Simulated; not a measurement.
Run report: TiO, geometry relaxation (part 1 of 2)

TiO (2 atoms in the cell), computed with DFT r2SCAN, scalar-relativistic, plane waves, PAW, spin-polarised.

The structure was made by swapping elements on the sites of another compound; it need not be a known phase. It belongs to a series of runs on one base structure; here: S -> O, Zr -> Ti on all its sites, cell and atoms relaxed.

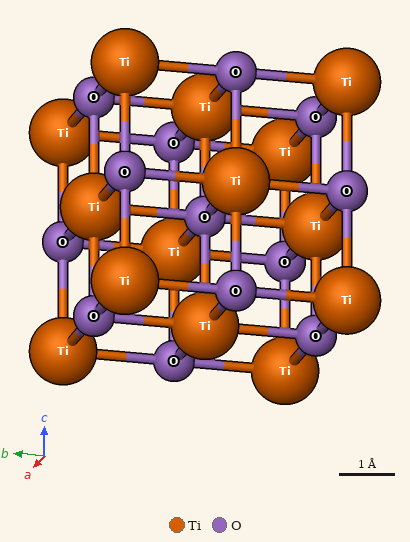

Fig. 1: The input geometry (ball-and-stick view of the cell 4 times as large as that of the calculation, set on its symmetry axes, seen at an oblique angle). An atom can appear more than once, as a periodic image. Near neighbours in the periodic cell (some may lie outside the picture): Ti has 6 O at 2.13 Å; O has 6 Ti at 2.13 Å.

### Key numbers

| quantity | value |
| --- | --- |
| outcome | converged |
| space group (tolerance 0.01 Å) | Fm-3m (225) |
| electrons treated | 18 |
| free energy | −3075.3548 eV |
| Fermi energy | 17.956 eV |
| gap on the k-point mesh | none (metallic) |
| net moment of the cell | 0.00 μB |
| integrated absolute moment | 0.00 μB |
| pressure | 0.00 GPa |
| final volume | 19.28 Å³ |
| largest force (length of the vector) at the end | under 0.001 eV/Å |
| final cell | a = 3.010 Å, b = 3.010 Å, c = 3.010 Å, α = 60.00°, β = 60.00°, γ = 60.00° |
| hardware | 1 thread of Arm Neoverse V2, 24 GiB of memory available, shared host |
| wall time | 65 s |
| peak memory | 0.47 GiB |

### Remarks

The electronic state found may not be the lowest one. The program warns: some starting moments were not kept.

### Input
```yaml
crystal:
  lattice:
    - [0.0, 2.1308641316, 2.1308641316]
    - [2.1308641316, 0.0, 2.1308641316]
    - [2.1308641316, 2.1308641316, 0.0]
  atoms:
    - { symbol: Ti, position: [0.0, 0.0, 0.0], spin: 0.26 }
    - { symbol: O, position: [0.5, 0.5, 0.5] }
basis:
  ecutwfc: 500
kpoints:
  mp_grid: { grid: [16, 16, 16] }
hamiltonian:
  xc: r2scan
scf:
  occupations: { method: gaussian, width: 0.1 }
output:
  forces: true
  stress: true
  eigenvalues: true
  populations: true
magnetization:
  spin_polarized: true
relax:
  adjacent_minimum: "off"
  f_tol: 0.01
  max_steps: 60
  cell: { stress_tol: 0.1 }
```

Run as:
```bash
dft run input.yaml --threads 1 --pin off --max-ram 2560MiB --backend cpu --events-out ev --progress --plain --runs-dir out
```

### Output
```
Engine: dft, aarch64-unknown-linux-gnu
Pseudopotentials: kind: paw
Pseudopotential: Ti, paw, valence charge 12, recommended cutoff 500 eV (meta_gga), Ti.paw
Pseudopotential: O, paw, valence charge 6, recommended cutoff 500 eV (meta_gga), O.paw
Functional definition: r2SCAN
  parameter k0 = 0.174
  parameter k1 = 0.065
  parameter a1 = 4.9479
  exchange = r2scan_x(k0 = k0, k1 = k1, a1 = a1)
  correlation = r2scan_c
Crystal: 2 atoms, lattice volume = 19.351 Å³
Basis set: ecut = 500 eV, 531 PW (Γ), exchange–correlation on 96×96×96 points (64 copies of the dense FFT grid, shifted against one another)
Bands: 14, of which v1, the nominal top of the filled ones, is band 9 counted from 1 (8 counted from 0)
Symmetry: 48 space group operations
Space group: Fm-3m (ITA 225), of the structure as read, at distance tolerance 2.7e-5 Å
Magnetic group: BNS 225.116 (UNI 1618), of the structure as read, at distance tolerance 2.7e-5 Å
k-points: 145 of 4096
Non-local potential: Ti, projectors of the file, l = 0: 3, l = 1: 2, l = 2: 3, l = 3: 1
Non-local potential: O, projectors of the file, l = 0: 2, l = 1: 2, l = 2: 1
PAW form: soft (Blöchl's): semilocal exchange-correlation on the pseudo side does not see the compensation charge
PAW frozen core: Ti, regenerated for the run's functional (the file was generated under x = pbe(κ = 0.804, μ = 0.2195149727645171), c = pbe(β = 0.06672455060314922))
PAW frozen core: O, regenerated for the run's functional (the file was generated under x = pbe(κ = 0.804, μ = 0.2195149727645171), c = pbe(β = 0.06672455060314922))
PAW one-centre angular grid: Ti, 590 points (default); XC on 160 Gauss nodes
PAW one-centre angular grid: O, 302 points (default); XC on 160 Gauss nodes
Initial density: superposition of atomic densities (chi_scale 0.1, normalization cell, long waves kept (reshape's long-wave potential 0.00 eV rms))
Starting moments: Σ|m| = 0.26 μB on 1 of 2 sites
Initial wavefunctions: pseudopotential atomic-orbital guess
Functional: x = r2scan, c = r2scan; τ floored in thin density (d = 2e-4 eV/Å³)
iter 1 solved again at ethr=1.85e-3 eV; its pass at ethr=3.10e-3 eV (dr2=3.34e-1 eV) is discarded
SCF iter   1: F=—  HF=-3074.668698 eV  |F-HF|=—  |Δ(HF+E_count)|=         —  Δρ=3.15e-2 (↑3.06e-2 ↓3.15e-2)  dr2=3.26e-1  dr2_τ=1.44e-2  dr2_m=3.55e-3  M=0.178 μB ∫|m|=0.181 μB  β_m=0.95  ethr=1.85e-3  ⟨swp⟩=1.9  Hψ=49950  notcnv=0
Mixer restart at iter 1: flushing history
automatic band count: the SCF goes on with 18 bands, as 14 were too few: the levels above may hold too much charge
preconditioner: auto → none  [metal: Δε(μ)=0.009 eV  Ē_g=18.025 eV  σ=0.100 eV  W_gap=0.05  n_scr=8 (ndim 8)  ℏωp=26.7 eV  f_vac=0.000  D(μ)=1.22/eV (n_scr^D=14)  sad-step TF]
SCF iter   2: F=—  HF=-3075.040840 eV  |F-HF|=—  |Δ(HF+E_count)|=   3.72e-1  Δρ=2.04e-2 (↑2.02e-2 ↓2.04e-2)  dr2=1.34e-1  dr2_τ=3.96e-3  dr2_m=1.13e-4  M=0.176 μB ∫|m|=0.176 μB  β_m=0.81  ethr=1.81e-3  ⟨swp⟩=2.3  Hψ=8297  notcnv=0  κ⁻¹=1.0e0(r=1)
SCF iter   3: F=—  HF=-3075.260528 eV  |F-HF|=—  |Δ(HF+E_count)|=         —  Δρ=1.25e-2 (↑9.14e-3 ↓1.25e-2)  dr2=3.51e-2  dr2_τ=1.30e-3  dr2_m=2.00e-3  M=0.110 μB ∫|m|=0.111 μB  β_m=0.89  ethr=7.44e-4  ⟨swp⟩=2.0  Hψ=8979  notcnv=0  defer=955
Mixer restart at iter 3: flushing history
SCF iter   4: F=—  HF=-3075.306456 eV  |F-HF|=—  |Δ(HF+E_count)|=   4.59e-2  Δρ=8.41e-3 (↑6.45e-3 ↓8.41e-3)  dr2=1.47e-2  dr2_τ=4.86e-4  dr2_m=1.07e-3  M=0.072 μB ∫|m|=0.072 μB  β_m=0.53  ethr=1.95e-4  ⟨swp⟩=2.0  Hψ=6422  notcnv=0  defer=961  κ⁻¹=1.0e0(r=1)
SCF iter   5: F=—  HF=-3075.346438 eV  |F-HF|=—  |Δ(HF+E_count)|=   4.00e-2  Δρ=3.18e-3 (↑2.63e-3 ↓3.18e-3)  dr2=2.15e-3  dr2_τ=1.01e-4  dr2_m=1.88e-4  M=0.017 μB ∫|m|=0.018 μB  β_m=0.30  ethr=8.18e-5  ⟨swp⟩=3.0  Hψ=8881  notcnv=0  defer=970  κ⁻¹=1.5e-1(r=2)
SCF iter   6: F=—  HF=-3075.354053 eV  |F-HF|=—  |Δ(HF+E_count)|=   7.62e-3  Δρ=6.74e-4 (↑6.74e-4 ↓5.42e-4)  dr2=1.02e-4  dr2_τ=3.27e-6  dr2_m=1.39e-5  M=-0.012 μB ∫|m|=0.013 μB  β_m=1.00  ethr=1.20e-5  ⟨swp⟩=2.4  Hψ=8651  notcnv=0  defer=964  κ⁻¹=7.6e-3(r=3)
SCF iter   7: F=—  HF=-3075.354427 eV  |F-HF|=—  |Δ(HF+E_count)|=   3.74e-4  Δρ=3.03e-4 (↑2.91e-4 ↓3.03e-4)  dr2=2.61e-5  dr2_τ=1.31e-6  dr2_m=1.60e-6  M=-0.014 μB ∫|m|=0.014 μB  β_m=1.00  ethr=5.65e-7  ⟨swp⟩=2.2  Hψ=7154  notcnv=0  defer=964  κ⁻¹=1.5e-3(r=4)
SCF iter   8: F=—  HF=-3075.354566 eV  |F-HF|=—  |Δ(HF+E_count)|=   1.39e-4  Δρ=2.15e-4 (↑2.07e-4 ↓2.15e-4)  dr2=5.51e-6  dr2_τ=5.00e-7  dr2_m=4.61e-6  M=-0.010 μB ∫|m|=0.010 μB  β_m=1.00  ethr=1.45e-7  ⟨swp⟩=2.0  Hψ=7815  notcnv=0  defer=969  κ⁻¹=1.2e-4(r=5)
SCF iter   9: F=—  HF=-3075.354608 eV  |F-HF|=—  |Δ(HF+E_count)|=   4.15e-5  Δρ=1.51e-4 (↑1.51e-4 ↓1.38e-4)  dr2=1.14e-6  dr2_τ=1.93e-7  dr2_m=3.31e-6  M=-0.004 μB ∫|m|=0.004 μB  β_m=0.30  ethr=3.06e-8  ⟨swp⟩=2.0  Hψ=7855  notcnv=0  defer=971  κ⁻¹=3.5e-5(r=6)
SCF iter  10: F=—  HF=-3075.354609 eV  |F-HF|=—  |Δ(HF+E_count)|=   6.89e-7  Δρ=5.28e-5 (↑4.74e-5 ↓5.28e-5)  dr2=1.64e-7  dr2_τ=1.02e-8  dr2_m=2.97e-7  M=0.002 μB ∫|m|=0.002 μB  β_m=1.00  ethr=6.34e-9  ⟨swp⟩=2.0  Hψ=7893  notcnv=0  defer=971  κ⁻¹=4.7e-6(r=7)
SCF iter  11: F=—  HF=-3075.354610 eV  |F-HF|=—  |Δ(HF+E_count)|=   8.96e-7  Δρ=1.28e-5 (↑1.15e-5 ↓1.28e-5)  dr2=4.04e-9  dr2_τ=1.27e-9  dr2_m=2.39e-8  M=0.002 μB ∫|m|=0.002 μB  β_m=1.00  ethr=9.10e-10  ⟨swp⟩=2.0  Hψ=7897  notcnv=0  defer=971  κ⁻¹=1.2e-6(r=8)
SCF iter  12: F=—  HF=-3075.354610 eV  |F-HF|=—  |Δ(HF+E_count)|=   5.01e-7  Δρ=9.14e-6 (↑8.83e-6 ↓9.14e-6)  dr2=6.22e-10  dr2_τ=7.73e-10  dr2_m=1.39e-8  M=0.001 μB ∫|m|=0.001 μB  β_m=1.00  ethr=2.24e-11  ⟨swp⟩=2.0  Hψ=7898  notcnv=0  defer=971  κ⁻¹=6.7e-8(r=8)
SCF iter  13: F=—  HF=-3075.354611 eV  |F-HF|=—  |Δ(HF+E_count)|=   5.16e-7  Δρ=4.42e-6 (↑4.20e-6 ↓4.42e-6)  dr2=5.02e-10  dr2_τ=1.81e-10  dr2_m=2.97e-9  M=0.001 μB ∫|m|=0.001 μB  β_m=1.00  ethr=3.46e-12  ⟨swp⟩=3.2  Hψ=10191  notcnv=0  defer=971  κ⁻¹=9.0e-8(r=8)
SCF iter  14: F=—  HF=-3075.354611 eV  |F-HF|=—  |Δ(HF+E_count)|=   2.16e-7  Δρ=1.94e-6 (↑1.77e-6 ↓1.94e-6)  dr2=2.10e-10  dr2_τ=3.36e-11  dr2_m=4.75e-10  M=0.000 μB ∫|m|=0.000 μB  β_m=1.00  ethr=2.79e-12  ⟨swp⟩=3.2  Hψ=9578  notcnv=0  defer=971  κ⁻¹=7.3e-7(r=8)
SCF iter  15: F=—  HF=-3075.354611 eV  |F-HF|=—  |Δ(HF+E_count)|=   1.52e-8  Δρ=7.81e-7 (↑7.68e-7 ↓7.81e-7)  dr2=9.82e-12  dr2_τ=6.07e-12  dr2_m=9.85e-11  M=-0.000 μB ∫|m|=0.000 μB  β_m=1.00  ethr=1.17e-12  ⟨swp⟩=3.1  Hψ=10504  notcnv=0  defer=971  κ⁻¹=7.2e-7(r=8)
SCF iter  16: F=—  HF=-3075.354611 eV  |F-HF|=—  |Δ(HF+E_count)|=  6.29e-10  Δρ=4.19e-6 (↑4.15e-6 ↓4.19e-6)  dr2=1.25e-12  dr2_τ=1.60e-10  dr2_m=3.09e-9  M=-0.000 μB ∫|m|=0.000 μB  β_m=1.00  ethr=1.00e-12  ⟨swp⟩=4.9  Hψ=22191  notcnv=0  κ⁻¹=4.8e-7(r=8)
SCF iter  17: F=—  HF=-3075.354611 eV  |F-HF|=—  |Δ(HF+E_count)|=   1.03e-8  Δρ=1.82e-6 (↑1.82e-6 ↓1.80e-6)  dr2=8.89e-13  dr2_τ=3.02e-11  dr2_m=5.81e-10  M=-0.000 μB ∫|m|=0.000 μB  β_m=1.00  ethr=1.00e-12  ⟨swp⟩=2.0  Hψ=9034  notcnv=0  κ⁻¹=2.8e-7(r=8)
SCF iter  18: F=—  HF=-3075.354611 eV  |F-HF|=—  |Δ(HF+E_count)|=   1.92e-9  Δρ=8.18e-7 (↑8.08e-7 ↓8.18e-7)  dr2=1.02e-13  dr2_τ=6.08e-12  dr2_m=1.17e-10  M=-0.000 μB ∫|m|=0.000 μB  β_m=1.00  ethr=1.00e-12  ⟨swp⟩=2.0  Hψ=9030  notcnv=0  κ⁻¹=4.9e-7(r=8)
SCF iter  19: F=-3075.354611 eV  HF=-3075.354611 eV  |F-HF|=2.73e-12  |Δ(HF+E_count)|=  4.95e-10  Δρ=5.19e-8 (↑4.11e-8 ↓5.19e-8)  dr2=5.10e-14  dr2_τ=2.11e-14  dr2_m=3.58e-13  M=0.000 μB ∫|m|=0.000 μB  ethr=1.00e-12  ⟨swp⟩=2.0  Hψ=9030  notcnv=0
WARN: the starting moments were not kept: the SCF closed with an absolute magnetisation of 6.8e-7 μB, where they sum to 0.26 μB in size (1 site). That is at most 0.1 of that sum. Measured as dr2_m measures the in/out step, that magnetisation stands 2.9e-13 eV from none, at or under the dr2_threshold of 1.0e-7 eV: it is no larger than a step whose dr2_m would equal this threshold. The system may hold no moment; this SCF shows only that its start led to no more than that. To try another start: raise the starting moments (crystal.atoms[].spin, magnetization.per_species, magnetization.initial_magnetization, or on a non-collinear deck that types none of these the spinor_matrix: blocks that start its atoms; where the total moment is fixed, keep their sum and leave initial_magnetization as it is; typed ones take the place of any that the run laid by itself, positive ones on a crystal's lanthanoids without a Hubbard term where scf.initial_density.shell_occupations: [] is typed) or, if the notice of its spin-set hold's release reads "site moments contracting" or "site moments show no strong build", lengthen the hold (scf.mixing.spin_hold: { on: { confirm: 4 } }). Each may lead to a state that holds a moment. A second SCF, from the converged charge density, with the starting moments and any scf.initial_density.shell_occupations laid on it anew, would have followed, and was not run: the deck does not ask for one (magnetization.retry_lost_moments is false, the default). To let it run, set magnetization.retry_lost_moments: true and run the deck again, where that key's refused combinations let it; where memory then withholds it, that run's warning says so.
SCF 1 converged in 19 iterations: F = -3075.354611 eV  dr2 = 5.10e-14
  greatest PAW one-centre occupation: 1.003 electrons in one spin orbital (limit 2), on the Ti atom at site 0 (counted from 0), in its partial waves of l = 1
relax step   1: F+E_penalty+E_count = -3075.35461086 eV  Δ(F+E_penalty+E_count) = +0.000e0 eV  max|allowed force component| = 1.256e-29 eV/Å  Δτ_max = 0.0000 Å  P = -0.846 GPa  Ω = 19.351 Å³  (19 SCF iters, dr2 threshold 1.00e-7 eV, accepted)
Crystal: 2 atoms, lattice volume = 19.302 Å³
Bands: 18, of which v1, the nominal top of the filled ones, is band 9 counted from 1 (8 counted from 0)
Initial density: handed on by an earlier stage of this run
Starting moments: Σ|m| = 0.26 μB on 1 of 2 sites; this step starts from the density that it was given
Initial wavefunctions: those handed on with the density
iter 1 solved again at ethr=1.44e-7 eV; its pass at ethr=3.10e-3 eV (dr2=2.60e-5 eV) is discarded
SCF iter   1: F=—  HF=-3075.354693 eV  |F-HF|=—  |Δ(HF+E_count)|=         —  Δρ=1.64e-4 (↑1.64e-4 ↓1.64e-4)  dr2=1.86e-5  dr2_τ=2.30e-5  dr2_m=4.36e-8  M=0.000 μB ∫|m|=0.000 μB  β_m=0.86  ethr=1.44e-7  ⟨swp⟩=2.0  Hψ=25184  notcnv=0
preconditioner: auto → none  [metal: Δε(μ)=0.011 eV  Ē_g=18.241 eV  σ=0.100 eV  W_gap=0.06  n_scr=0 (ndim 8)  ℏωp=26.7 eV  f_vac=0.000  D(μ)=1.27/eV (n_scr^D=14)]
SCF iter   2: F=—  HF=-3075.354794 eV  |F-HF|=—  |Δ(HF+E_count)|=   1.01e-4  Δρ=6.65e-5 (↑6.65e-5 ↓6.16e-5)  dr2=2.98e-6  dr2_τ=6.64e-8  dr2_m=6.34e-9  M=0.000 μB ∫|m|=0.000 μB  β_m=1.00  ethr=1.03e-7  ⟨swp⟩=2.2  Hψ=7239  notcnv=0  κ⁻¹=1.0e0(r=1)
SCF iter   3: F=—  HF=-3075.354802 eV  |F-HF|=—  |Δ(HF+E_count)|=   7.69e-6  Δρ=4.83e-5 (↑4.31e-5 ↓4.83e-5)  dr2=1.18e-6  dr2_τ=6.22e-8  dr2_m=4.00e-9  M=0.000 μB ∫|m|=0.000 μB  β_m=1.00  ethr=1.65e-8  ⟨swp⟩=2.4  Hψ=6474  notcnv=0  κ⁻¹=1.7e-1(r=2)
SCF iter   4: F=—  HF=-3075.354806 eV  |F-HF|=—  |Δ(HF+E_count)|=   4.49e-6  Δρ=3.17e-5 (↑2.67e-5 ↓3.17e-5)  dr2=4.94e-7  dr2_τ=1.62e-8  dr2_m=2.72e-9  M=0.000 μB ∫|m|=0.000 μB  β_m=1.00  ethr=6.54e-9  ⟨swp⟩=1.1  Hψ=5411  notcnv=0  κ⁻¹=1.3e-3(r=3)
SCF iter   5: F=—  HF=-3075.354809 eV  |F-HF|=—  |Δ(HF+E_count)|=   3.41e-6  Δρ=2.87e-5 (↑2.41e-5 ↓2.87e-5)  dr2=4.52e-7  dr2_τ=1.27e-8  dr2_m=2.08e-9  M=0.000 μB ∫|m|=0.000 μB  β_m=0.97  ethr=2.74e-9  ⟨swp⟩=1.0  Hψ=5220  notcnv=0  κ⁻¹=5.1e-5(r=4)
SCF iter   6: F=—  HF=-3075.354815 eV  |F-HF|=—  |Δ(HF+E_count)|=   5.04e-6  Δρ=2.08e-5 (↑1.72e-5 ↓2.08e-5)  dr2=2.49e-7  dr2_τ=6.63e-9  dr2_m=1.19e-9  M=0.000 μB ∫|m|=0.000 μB  β_m=0.97  ethr=2.51e-9  ⟨swp⟩=2.5  Hψ=7535  notcnv=0  κ⁻¹=3.0e-5(r=5)
SCF iter   7: F=—  HF=-3075.354823 eV  |F-HF|=—  |Δ(HF+E_count)|=   8.02e-6  Δρ=1.20e-5 (↑1.11e-5 ↓1.20e-5)  dr2=1.05e-7  dr2_τ=1.82e-9  dr2_m=9.92e-11  M=0.000 μB ∫|m|=0.000 μB  β_m=0.58  ethr=1.38e-9  ⟨swp⟩=2.0  Hψ=7885  notcnv=0  κ⁻¹=3.0e-6(r=6)
SCF iter   8: F=—  HF=-3075.354824 eV  |F-HF|=—  |Δ(HF+E_count)|=   1.68e-6  Δρ=1.92e-6 (↑1.76e-6 ↓1.92e-6)  dr2=1.53e-9  dr2_τ=4.50e-11  dr2_m=1.44e-11  M=0.000 μB ∫|m|=0.000 μB  β_m=0.30  ethr=5.81e-10  ⟨swp⟩=2.0  Hψ=7896  notcnv=0  κ⁻¹=3.0e-6(r=7)
SCF iter   9: F=-3075.354824 eV  HF=-3075.354824 eV  |F-HF|=3.37e-10  |Δ(HF+E_count)|=   8.77e-8  Δρ=6.70e-7 (↑6.70e-7 ↓6.42e-7)  dr2=1.02e-10  dr2_τ=5.73e-12  dr2_m=2.12e-11  M=-0.000 μB ∫|m|=0.000 μB  ethr=8.52e-12  ⟨swp⟩=1.0  Hψ=14278  notcnv=0
the starting moments were not kept: the SCF closed with an absolute magnetisation of 9.4e-6 μB, where they sum to 0.26 μB in size (1 site). That is at most 0.1 of that sum. Measured as dr2_m measures the in/out step, that magnetisation stands 5.6e-11 eV from none, at or under the dr2_threshold of 2.0e-7 eV: it is no larger than a step whose dr2_m would equal this threshold.
SCF 2 converged in 9 iterations: F = -3075.354824 eV  dr2 = 1.02e-10
relax step   2: F+E_penalty+E_count = -3075.35482431 eV  Δ(F+E_penalty+E_count) = -2.134e-4 eV  max|allowed force component| = 4.043e-30 eV/Å  Δτ_max = 0.0000 Å  P = -0.246 GPa  Ω = 19.302 Å³  energy of the carried Pulay correction = +4.796e-5 eV  (9 SCF iters, dr2 threshold 2.00e-7 eV, accepted)
```
